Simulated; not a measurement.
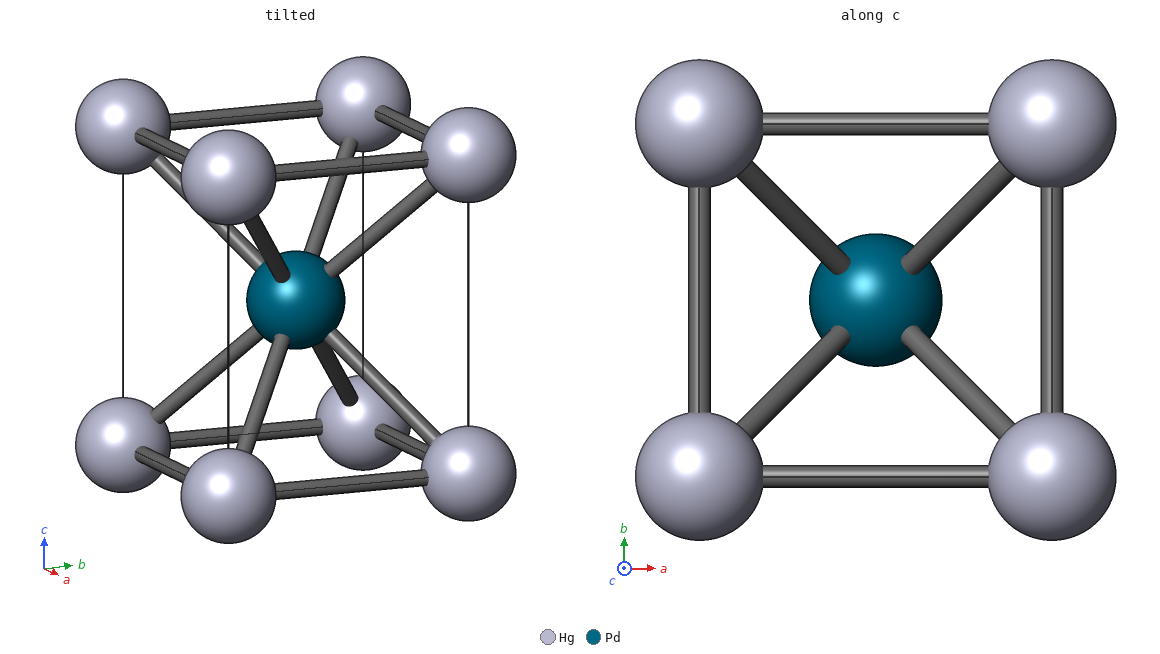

Ball-and-stick representation of a periodic structure, projected slightly off an axis and along the c axis. The conventional unit cell is outlined; an atom on or near a face, edge or corner is repeated at each equivalent position. Cell: a = 3.07 Å, b = 3.07 Å, c = 3.82 Å, α = 90.00°, β = 90.00°, γ = 90.00°.

The model was built from a structure as deposited in the Crystallography Open Database. Earlier steps of the study may have refined or changed the cell and positions. The program was used for an electronic-structure calculation on it.

**What is this?**

The stoichiometry is HgPd. The lattice is primitive tetragonal and the space group P4/mmm (No. 123). The arrangement is known as CuAu (L1₀) type. Atoms per cell: 2 (1 Hg, 1 Pd). Hg bonds to eight Pd and four Hg in a distorted cuboctahedral arrangement (about 2.9 Å to Pd, 3.1 Å to Hg). Pd is coordinated by eight Hg and four Pd in a distorted cuboctahedral arrangement (about 2.9 Å to Hg, 3.1 Å to Pd). The bonds build a three-dimensional framework.

Run with DFT PBE, scalar-relativistic, plane waves, PAW and these settings: E_cut = 420 eV, k-grid 14×14×12, Gaussian smearing of 0.1 eV, no spin polarisation.

**Classify it as metallic or gapped, with the value.**

A metal: bands cross the Fermi level.

**Predict the Bader charges.**

Hg +0.09 e; Pd -0.09 e.

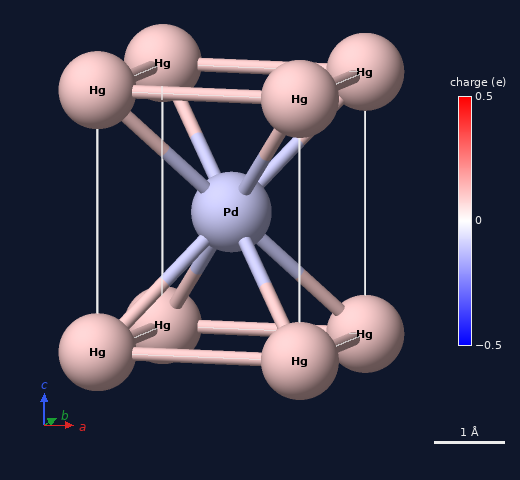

The atoms coloured by those charges. The run's cell of 2 atoms is drawn.

**Are forces and stress small enough to call this relaxed?**

Yes. All forces vanish to within 0.01 eV/Å. The pressure is 0.0 GPa, close to zero.

Time and hardware: the PBE single point behind this (2 atoms in its input) took 34 s of wall time on one thread of Arm Neoverse V2. Launch command: `dft run input.yaml --threads 1 --pin off --max-ram 2560MiB --backend cpu --events-out ev --progress --plain --runs-dir out`. The host was shared, and the program was a development build.
